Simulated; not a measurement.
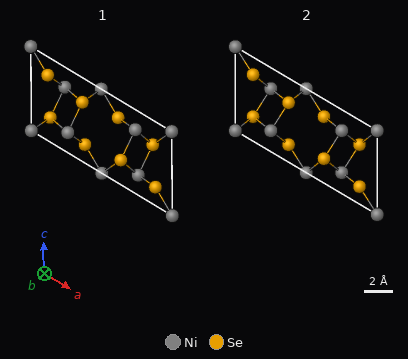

Two geometries of crystalline Ni₃Se₄ (built on the database_12 type) (coarse preliminary run), drawn at one scale. One is the start of a relaxation, the other its converged end. The picture is a ball-and-stick view of the conventional cell (2 times the calculation's cell), seen along the b axis. Lengths and directions refer to the drawn axes.

Computed with an electronic-structure code, DFT PBE, scalar-relativistic, plane waves, PAW. Settings: plane-wave cutoff 420 eV; k-point mesh 6 × 6 × 4; occupations gaussian; smearing width 0.1 eV; no spin polarisation; cell and atoms relaxed; force threshold 0.04 eV/Å; at most 70 steps.

### Which one is relaxed?

Structure 1 is the relaxed one. Case: structure reported for this formula (C2/m, No. 12). The largest moves relative to the cell, 0.16 Å, are those of Ni atoms. Largest moves by element: Ni 0.16 Å, Se 0.13 Å. The drawn cell changes as follows: a 12.142 → 12.130 Å (−0.1 %), b 3.633 → 3.677 Å (+1.2 %), c 6.190 → 6.205 Å (+0.2 %), β 120.6° → 121.5°; the volume changes by +0.4 %. Near-neighbour distances that change, for instance: Ni–Se 2.465 → 2.401 Å, Ni–Se 2.462 → 2.505 Å, Ni–Se 2.445 → 2.480 Å, Ni–Se 2.439 → 2.449 Å. Bond angles that change, for instance: Se–Ni–Se 180.0° → 169.3°, Se–Ni–Se 86.1° → 79.7°, Ni–Se–Ni 93.9° → 100.3°. The space group stays C2/m (No. 12). The energy falls by 26.8 meV per atom in 3 accepted moves (4 points after the start). Largest force component: 0.82 eV/Å at the start, 0.02 eV/Å at the end. The pressure goes from 0.97 to −0.06 GPa. At 1 point the geometry stayed and the basis and grid were re-selected for the new cell (energy shift of less than 0.05 meV per atom at most each time). The run took 27 s on 4 threads of Intel(R) Xeon(R) 6975P-C (Granite Rapids), with other jobs on the host, peak memory 0.79 GiB.
